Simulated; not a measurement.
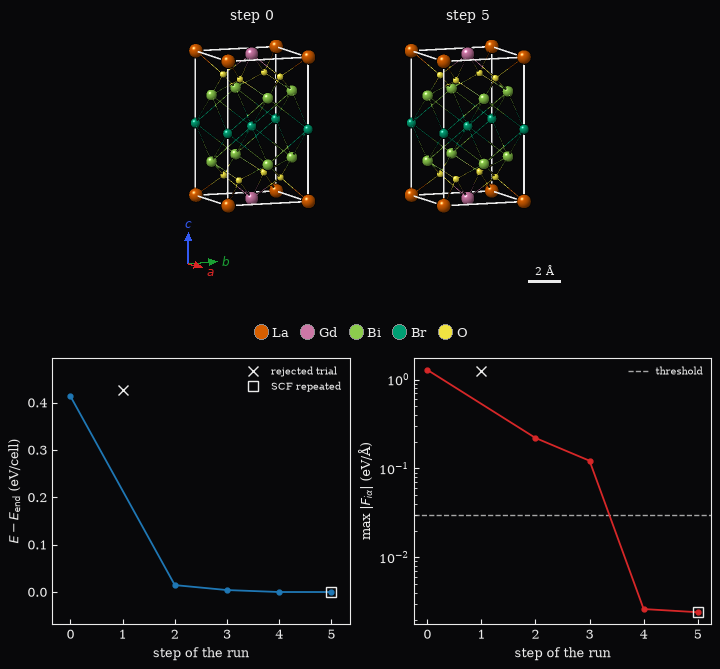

First and last geometry of a relaxation of a defect cell of composition LaGdBi$_{4}$Br$_{2}$O$_{8}$, with the history of the run. Style: ball-and-stick. Shown: the cell of the calculation, slightly off an axis.

Atoms near the defect were shaken at random by about 0.03 Å in each direction, so part of the fall in energy undoes that.

Theory: DFT r2SCAN, scalar-relativistic, plane waves, PAW. (plane-wave cutoff 500 eV; k-point mesh 3 × 3 × 2; occupations gaussian; smearing width 0.02 eV; mesh shifted by (0, 0, 0.5); collinear spin; atoms relaxed in a fixed cell; force threshold 0.03 eV/Å; at most 40 steps)

Read the history and describe the run.

It converged. The largest moves, 0.11 Å, are those of O atoms. By element the largest moves are O 0.11 Å, Bi 0.05 Å, La 0.03 Å, Br 0.01 Å, Gd 0.01 Å. The lattice vectors keep their values. Among the contacts that change: La–O 2.362 → 2.470 Å, La–O 2.390 → 2.470 Å, Bi–O 2.282 → 2.234 Å, La–O 2.423 → 2.471 Å. Bond angles that change, for instance: La–O–Gd 110.4° → 106.2°, O–Bi–O 78.3° → 74.6°, O–Bi–O 74.5° → 78.1°. After 3 accepted moves (5 points after the start) the energy has fallen by 0.413 eV per cell of the calculation. The largest force component goes from 1.3 to 0.0024 eV/Å. The line search rejected the trial step at point 1 of the run, counted from 0. 1 step only repeated the SCF at the same geometry. Cost: 3.7 min on 8 threads of Arm Neoverse V1, on a shared host, peak memory 2.2 GiB.

```
step  E − E(0), meV/atom  largest force component, eV/Å                         note
   0                0.00                         1.2861                             
   1                0.81                         1.2626                     rejected
   2              -24.93                         0.2205                             
   3              -25.58                         0.1222                             
   4              -25.84                         0.0026                             
   5              -25.84                         0.0024  same geometry, SCF repeated
```

Limits of the set-up: the periodic images lie only 5.5 Å apart, so the values are limited by the cell's size.
